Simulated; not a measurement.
Input file:

```
crystal:
  lattice:
    - [3.7069017943, 0.0, 0.0]
    - [-1.8534508971, 3.2102711232, 0.0]
    - [0.0, 0.0, 31.1215005226]
  atoms:
    - { symbol: Se, position: [0.6666666667, 0.3333333333, 0.4574342089] }
    - { symbol: Pt, position: [0.0, 0.0, 0.5] }
    - { symbol: Se, position: [0.3333333333, 0.6666666667, 0.5425657911] }
  periodic: [true, true, false]
basis:
  ecutwfc: 500
kpoints:
  mp_grid: { grid: [9, 9, 1] }
  band_path:
    path:
      - [0.0, 0.0, 0.0]
      - [0.05, 0.0, 0.0]
      - [0.1, 0.0, 0.0]
      - [0.15, 0.0, 0.0]
      - [0.2, 0.0, 0.0]
      - [0.25, 0.0, 0.0]
      - [0.3, 0.0, 0.0]
      - [0.35, 0.0, 0.0]
      - [0.4, 0.0, 0.0]
      - [0.45, 0.0, 0.0]
      - [0.5, 0.0, 0.0]
      - [0.4833333333, 0.0333333333, 0.0]
      - [0.4666666667, 0.0666666667, 0.0]
      - [0.45, 0.1, 0.0]
      - [0.4333333333, 0.1333333333, 0.0]
      - [0.4166666667, 0.1666666667, 0.0]
      - [0.4, 0.2, 0.0]
      - [0.3833333333, 0.2333333333, 0.0]
      - [0.3666666667, 0.2666666667, 0.0]
      - [0.35, 0.3, 0.0]
      - [0.3333333333, 0.3333333333, 0.0]
      - [0.3, 0.3, 0.0]
      - [0.2666666667, 0.2666666667, 0.0]
      - [0.2333333333, 0.2333333333, 0.0]
      - [0.2, 0.2, 0.0]
      - [0.1666666667, 0.1666666667, 0.0]
      - [0.1333333333, 0.1333333333, 0.0]
      - [0.1, 0.1, 0.0]
      - [0.0666666667, 0.0666666667, 0.0]
      - [0.0333333333, 0.0333333333, 0.0]
      - [-0.083333, 0.041667, 0.0]
      - [0.0, 0.229167, 0.0]
    npoints: 1
hamiltonian:
  xc: r2scan
scf:
  occupations: { method: gaussian, width: 0.02 }
  n_extra_bands: 6
output:
  forces: true
  stress: true
  eigenvalues: true
  write_density: true
  write_potential: true
  elf: true
  volumetric_format: npy
```

Command:

```sh
dft run input.yaml --threads 1 --pin off --max-ram 2560MiB --backend cpu --events-out ev --progress --plain --runs-dir out
```

Level of theory: DFT r2SCAN, scalar-relativistic, plane waves, PAW.

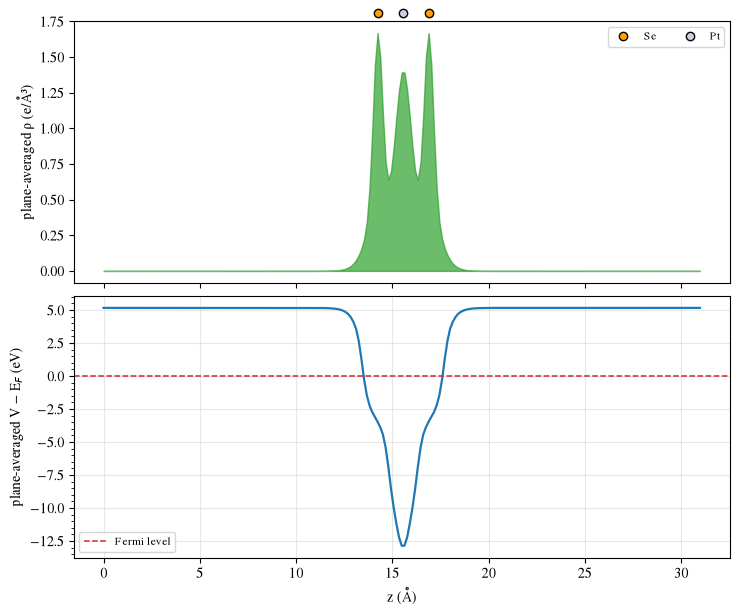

PtSe2 (slab). Plane average of the electrostatic potential energy of an electron and of the valence charge density (pseudo) across the slab. Circles mark the heights of the atoms.

In a PAW calculation such maps are meaningful between the atoms, not at the nuclei.

How far above the Fermi level of the calculation is the vacuum level?

Answer. 5.2 eV. The slab has a gap, so where the Fermi level lies in it, or at its edge, is a convention, and this isn't a work function in the metallic sense.

What are the slab's thickness and the vacuum gap?

Answer. The outermost nuclei are 2.6 Å apart, in 3 atomic planes; the rest of the cell's height, 28.5 Å, is vacuum.

Run time: the run behind this (3 atoms in its input) took 38 s of wall time on one thread of Intel Xeon Platinum 8488C (Sapphire Rapids). The host was shared with other jobs. The program was a development build.
